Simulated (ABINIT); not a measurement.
# Geometry relaxation of AlGaN₂ (part 4 of 4)

AlGaN₂ (P3m1, 4 atoms in the cell); Kohn-Sham DFT of a periodic cell, LDA, JTH PAW LDA v2.0, no spin polarisation (ABINIT 10.8.3); cutoff 707.5 eV, 10×10×5 k-mesh, fermi-dirac of 0.05 eV. The structure derives from a Materials Project entry.

Geometry of the input (Å; fractional positions):
```
3.1453  0.0000  0.0000
-1.5726  2.7239  0.0000
0.0000  0.0000  5.0969
Ga 0.6667  0.3333  0.4972
Al 0.0000  0.0000  0.9993
N  0.0000  0.0000  0.6282
N  0.6667  0.3333  0.1118
```

**Trajectory as extended XYZ, continued**
```
4
Lattice="3.1180 0.0000 0.0000 -1.5590 2.7003 0.0000 0.0000 0.0000 5.0540" Properties=species:S:1:pos:R:3:forces:R:3 step=3 energy=-2766.28647
Ga    1.5590    0.9001    2.5127    0.0000   0.0000  -0.0066
Al    0.0000    0.0000    5.0507    0.0000   0.0000   0.0064
N     0.0000    0.0000    3.1707    0.0000   0.0000  -0.0409
N     1.5590    0.9001    0.5685    0.0000   0.0000   0.0410
4
Lattice="3.1186 0.0000 0.0000 -1.5593 2.7008 0.0000 0.0000 0.0000 5.0537" Properties=species:S:1:pos:R:3:forces:R:3 step=4 energy=-2766.28654
Ga    1.5593    0.9003    2.5123    0.0000   0.0000   0.0038
Al    0.0000    0.0000    5.0507    0.0000   0.0000  -0.0020
N     0.0000    0.0000    3.1690    0.0000   0.0000  -0.0023
N     1.5593    0.9003    0.5700    0.0000   0.0000   0.0006
4
Lattice="3.1185 0.0000 0.0000 -1.5593 2.7007 0.0000 0.0000 0.0000 5.0537" Properties=species:S:1:pos:R:3:forces:R:3 step=5 energy=-2766.28654
Ga    1.5593    0.9002    2.5123    0.0000   0.0000   0.0026
Al    0.0000    0.0000    5.0507    0.0000   0.0000  -0.0017
N     0.0000    0.0000    3.1690    0.0000   0.0000  -0.0010
N     1.5593    0.9002    0.5701    0.0000   0.0000   0.0000
4
Lattice="3.1185 0.0000 0.0000 -1.5592 2.7007 0.0000 0.0000 0.0000 5.0537" Properties=species:S:1:pos:R:3:forces:R:3 step=6 energy=-2766.28654
Ga    1.5592    0.9002    2.5124    0.0000   0.0000   0.0007
Al    0.0000    0.0000    5.0507    0.0000   0.0000  -0.0007
N     0.0000    0.0000    3.1689    0.0000   0.0000   0.0002
N     1.5592    0.9002    0.5701    0.0000   0.0000  -0.0001
```

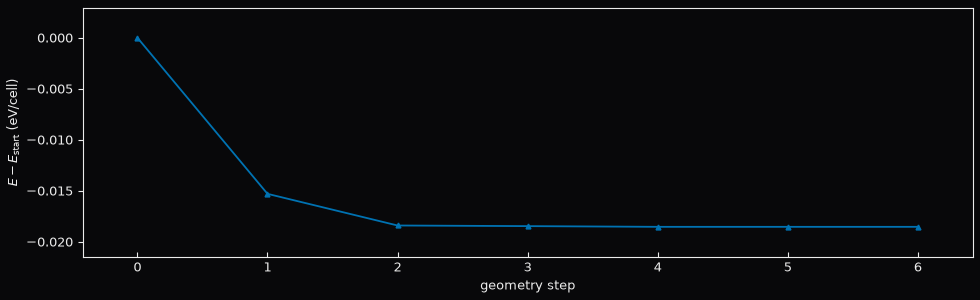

Figure 1. Progress of the relaxation, step by step (steps are counted from 0).

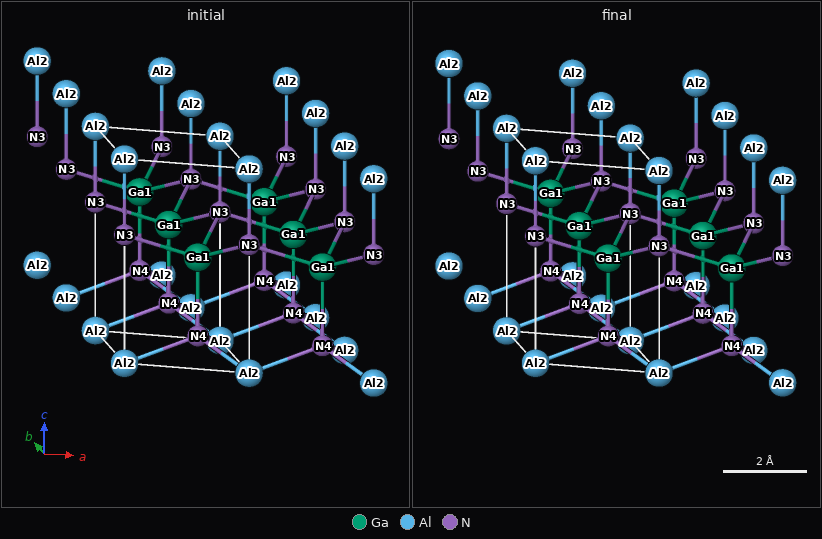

Figure 2. Before (left) and after (right) the relaxation, at one scale (ball-and-stick view of the cell of the calculation, repeated 2 × 3 × 1, seen slightly off an axis). Over 6 geometry steps the energy falls by 18.5 meV per cell of the calculation. The largest force component goes from 0.15 to 0.00072 eV/Å. The largest move relative to the cell is that of N3, 0.006 Å. Largest moves by element: N 0.006 Å, Al 0.001 Å. Ga stays in place. The volume changes by −2.5 %, with a = b 3.145 → 3.118 Å (−0.9 %), c 5.097 → 5.054 Å (−0.8 %). Distances before and after: Ga1–N4 1.964 → 1.942 Å, Ga1–N3 1.935 → 1.916 Å, Al2–N4 1.904 → 1.889 Å, Al2–N3 1.891 → 1.882 Å. The space group stays P3m1 (No. 156). (Atoms are counted from 1 in the order of the input.)

**Results in brief**

| quantity | value |
| --- | --- |
| outcome | converged |
| space group (tolerance 0.01 Å) | P3m1 (156) |
| electrons treated | 26 |
| free energy | −2766.2865 eV |
| Fermi energy | 8.249 eV |
| gap on the k-point mesh | 3.08 eV |
| pressure | 0.00 GPa |
| final volume | 42.56 Å³ |
| largest force (length of the vector) at the end | 0.001 eV/Å |
| final cell | a = 3.118 Å, b = 3.118 Å, c = 5.054 Å, α = 90.00°, β = 90.00°, γ = 120.00° |
| wall time | 7.7 min |
| peak memory | 0.18 GiB |

Hardware used: one thread of Arm Neoverse V2. The host was shared with other jobs.
